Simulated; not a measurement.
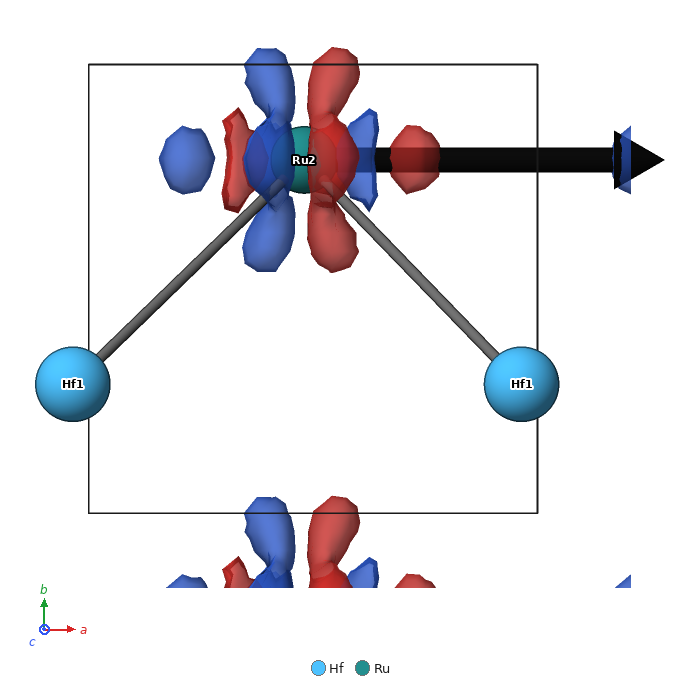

*HfRu. Ru2 was moved by 0.05 Å along [1 0 0] in the axes of the cell drawn (arrow, not to scale). Change of the density less the rigid motion of the neutral atom's own density: blue surfaces at +0.03 and red ones at −0.03 e/Å³, in the cell of the calculation (origin moved) seen along the c axis.*

Space group Pm-3m; the calculation finds a residual pressure of about 3 GPa at this fixed cell.

Level of theory: DFT PBE, scalar-relativistic, plane waves, PAW.

Core electrons are frozen (PAW), so the fields are smoothed inside the atomic spheres.

Describe the electronic response.

About 0.08 e is rearranged in the cell. Outside the cores the largest gain lies at the edge of the masked core of Ru, and the largest loss, 0.03 e/Å³, lies 1.0 Å from a ruthenium nucleus.

What restoring force does the calculation give for this move?

The force on it changes by 0.35 eV/Å along the move, against it: a stiffness of about 6.9 eV/Å² for this sublattice shift.

Timing: of two timed runs behind this (inputs of 2 atoms), the shorter took 5.8 s of wall time and the longer 9.5 s, on 2 threads of Arm Neoverse V2. The hosts were shared, and the program was a development build.
